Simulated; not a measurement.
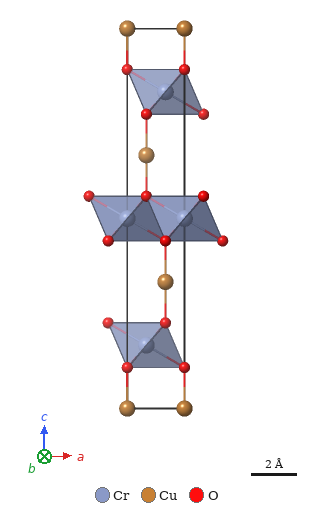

A crystal of CrCuO$_{2}$ (built on the database type), before the relaxation. The picture is a polyhedral view of the conventional cell (3 times the calculation's cell), seen along the b axis. Lengths and directions refer to the drawn axes.

Case: structure reported for this formula (R-3m, No. 166).

Method: DFT r2SCAN, scalar-relativistic, plane waves, PAW.

The input:
```yaml
crystal:
  lattice:
    - [1.4867000139, 0.8583466533, 5.7]
    - [-1.4867000139, 0.8583466533, 5.7]
    - [0.0, -1.7166933065, 5.7]
  atoms:
    - { symbol: Cr, position: [0.5, 0.5, 0.5], spin: 2.69 }
    - { symbol: Cu, position: [0.0, 0.0, 0.0] }
    - { symbol: O, position: [0.10792, 0.10792, 0.10792] }
    - { symbol: O, position: [0.89208, 0.89208, 0.89208] }
basis:
  ecutwfc: 500
kpoints:
  mp_grid: { grid: [12, 12, 12] }
hamiltonian:
  xc: r2scan
scf:
  occupations: { method: gaussian, width: 0.02 }
output:
  forces: true
  stress: true
  eigenvalues: true
  populations: true
magnetization:
  spin_polarized: true
relax:
  adjacent_minimum: "off"
  f_tol: 0.01
  max_steps: 80
  cell: { stress_tol: 0.05 }
```

Launched with:
```bash
dft run input.yaml --threads 1 --pin off --max-ram 2560MiB --backend cpu --events-out ev --progress --plain --runs-dir out
```

> What does the optimiser find from here?

No atom moves by more than 0.005 Å relative to the cell. The drawn cell changes at constant volume: a = b 2.973 → 2.982 Å (+0.3 %), c 17.100 → 17.004 Å (−0.6 %). Near-neighbour distances that change, for instance: Cu2–O3 1.845 → 1.836 Å. The space group stays R-3m (No. 166). After 3 accepted moves (4 points after the start) the energy has fallen by 0.5 meV per atom. Largest force component: 0.058 eV/Å at the start, 0.002 eV/Å at the end. Pressure: −0.39 GPa at the start and 0.02 GPa at the end. The SCF was repeated once at an unchanged geometry on a basis and grid sized afresh for the cell, which shifted the energy by less than 0.05 meV per atom at most.

The r2SCAN cell relaxation behind this (4 atoms in its input) took 6.1 min (wall time) on one thread of Arm Neoverse V1, with a peak memory of 0.82 GiB. The host was shared, and the program was a development build.
